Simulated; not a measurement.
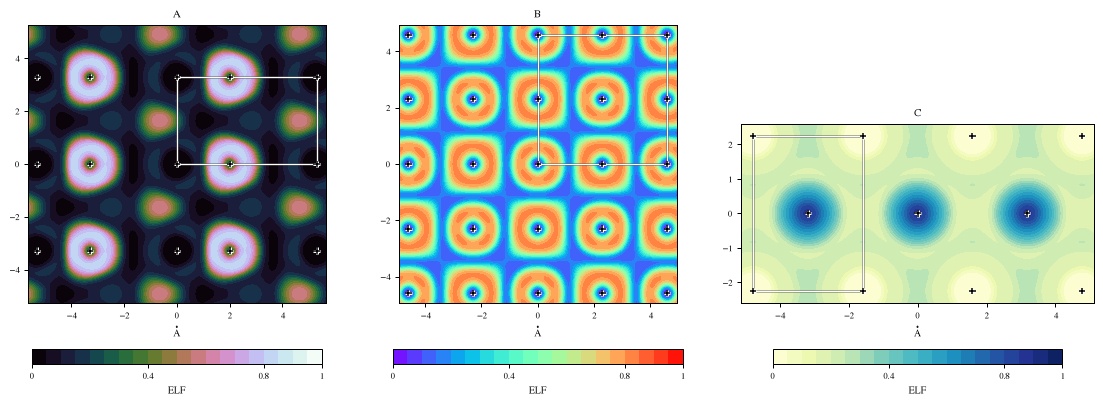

The electron localisation function of 3 systems, each on a plane through atoms (crosses mark nuclei in the plane).

Level of theory: DFT PBE, scalar-relativistic, plane waves, PAW.

System 1: ZnO, the (11̄0) plane of the conventional cell. Space group P6₃mc.

```xyz
4
Lattice="3.2795 0.0000 0.0000 -1.6397 2.8401 0.0000 0.0000 0.0000 5.2933" Properties=species:S:1:pos:R:3 pbc="T T T"
Zn    0.0000    1.8934    2.6465
Zn    1.6398    0.9467    5.2931
O     1.6398    0.9467    2.0064
O     0.0000    1.8934    4.6530
```

System 2: ZrN, the (010) plane of the conventional cell. Space group Fm-3m; computed without spin polarisation.

```
CELL_PARAMETERS angstrom
4.59475 0.00000 0.00000
0.00000 4.59475 0.00000
0.00000 0.00000 4.59475
ATOMIC_POSITIONS crystal
Zr 0.50000 0.00000 0.00000
Zr 0.00000 0.50000 0.00000
Zr 0.00000 0.00000 0.50000
Zr 0.50000 0.50000 0.50000
N 0.00000 0.00000 0.00000
N 0.50000 0.50000 0.00000
N 0.50000 0.00000 0.50000
N 0.00000 0.50000 0.50000
```

System 3: ZnAg, the (101) plane of the conventional cell. Space group Pm-3m; computed without spin polarisation.

```yaml
crystal:
  lattice:
    - [3.18251, 0.00000, 0.00000]
    - [0.00000, 3.18251, 0.00000]
    - [0.00000, 0.00000, 3.18251]
  atoms:
    - { symbol: Zn, position: [0.50000, 0.50000, 0.50000] }
    - { symbol: Ag, position: [0.00000, 0.00000, 0.00000] }
```

**Match each panel to its system.**

Panel A is system 1, ZnO: the plane holds Zn and O. Zn–O (2.01 Å): the ELF peaks at about 0.85 in the valence shell of O, 0.6 Å from its nucleus, and is about 0.25 at the midpoint (no shared electron pair shows on this line). Panel B is system 2, ZrN: the plane holds Zr and N. Zr–N (2.30 Å): the ELF peaks at about 0.80 in the valence shell of N, 0.7 Å from its nucleus, and drops to about 0.15 between the two atoms (no shared electron pair shows on this line). Panel C is system 3, ZnAg: the plane holds Zn and Ag. Zn–Ag (2.76 Å): the ELF is about 0.20 at the midpoint: no localised pair shows between them.

Wall times: PBE single point (2 atoms), 15 s on one thread; PBE cell relaxation (2 runs, 2 to 4 atoms), 11 to 32 s each on 1 to 2 threads. They ran on Intel Xeon Platinum 8488C (Sapphire Rapids) or Intel Xeon Platinum 8559C (Emerald Rapids). Launch command of the longest: `dft run input.yaml --threads 2 --pin off --max-ram 5120MiB --backend cpu --events-out ev --progress --plain --runs-dir out`. Each time covers all that its run computed. The hosts were shared, so the times are rough. The program was a development build.
